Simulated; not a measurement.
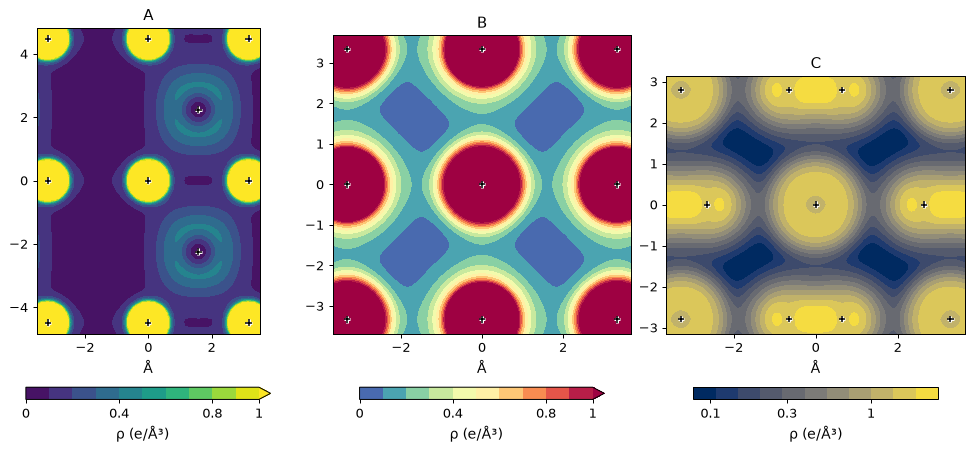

The valence charge density (pseudo) of 3 systems, each on a plane through atoms (crosses mark nuclei in the plane).

These are results of an electronic-structure code, DFT r2SCAN, scalar-relativistic, plane waves, PAW, not measurements.

System 1: Mg$_{2}$Si, the (110) plane of the conventional cell. Space group Fm-3m.

```
CELL_PARAMETERS angstrom
6.33790 0.00000 0.00000
0.00000 6.33790 0.00000
0.00000 0.00000 6.33790
ATOMIC_POSITIONS crystal
Mg 0.25000 0.25000 0.25000
Mg 0.75000 0.75000 0.25000
Mg 0.75000 0.25000 0.75000
Mg 0.25000 0.75000 0.75000
Mg 0.75000 0.25000 0.25000
Mg 0.25000 0.75000 0.25000
Mg 0.25000 0.25000 0.75000
Mg 0.75000 0.75000 0.75000
Si 0.00000 0.00000 0.00000
Si 0.50000 0.50000 0.00000
Si 0.50000 0.00000 0.50000
Si 0.00000 0.50000 0.50000
```

System 2: LaBi, the (010) plane of the conventional cell. Space group Fm-3m.

```
La Bi
1.0
     6.66160    0.00000    0.00000
     0.00000    6.66160    0.00000
     0.00000    0.00000    6.66160
La Bi
4 4
Direct
  0.00000 0.00000 0.00000
  0.50000 0.50000 0.00000
  0.50000 0.00000 0.50000
  0.00000 0.50000 0.50000
  0.50000 0.00000 0.00000
  0.00000 0.50000 0.00000
  0.00000 0.00000 0.50000
  0.50000 0.50000 0.50000
```

System 3: LaC$_{2}$, the (11̄0) plane of the conventional cell. Space group I4/mmm; computed without spin polarisation.

Question: Match each panel to its system.

Answer: Panel A is system 1, Mg$_{2}$Si: the plane holds Mg and Si. Mg–Si (2.74 Å): the density is about 0.23 e/Å³ at the midpoint. Panel B is system 2, LaBi: the plane holds La and Bi. La–Bi (3.33 Å): ρ at the midpoint is about 0.19 e/Å³. Panel C is system 3, LaC$_{2}$: the plane holds La and C. C–C (1.29 Å): the density is about 2.6 e/Å³ at the midpoint.

Wall time of the runs: r2SCAN cell relaxation (2 runs, 2 to 3 atoms), 12 s to 3.3 min each on 1 to 2 threads; r2SCAN single point (3 atoms), 2.2 min on 2 threads. They ran on various AMD EPYC, Arm Neoverse and Intel Xeon processors. Launch command of the longest: `dft run input.yaml --threads 1 --pin off --max-ram 2560MiB --backend cpu --events-out ev --progress --plain --runs-dir out`. This isn't a like-for-like benchmark. The hosts were shared with other jobs. The program was a development build.
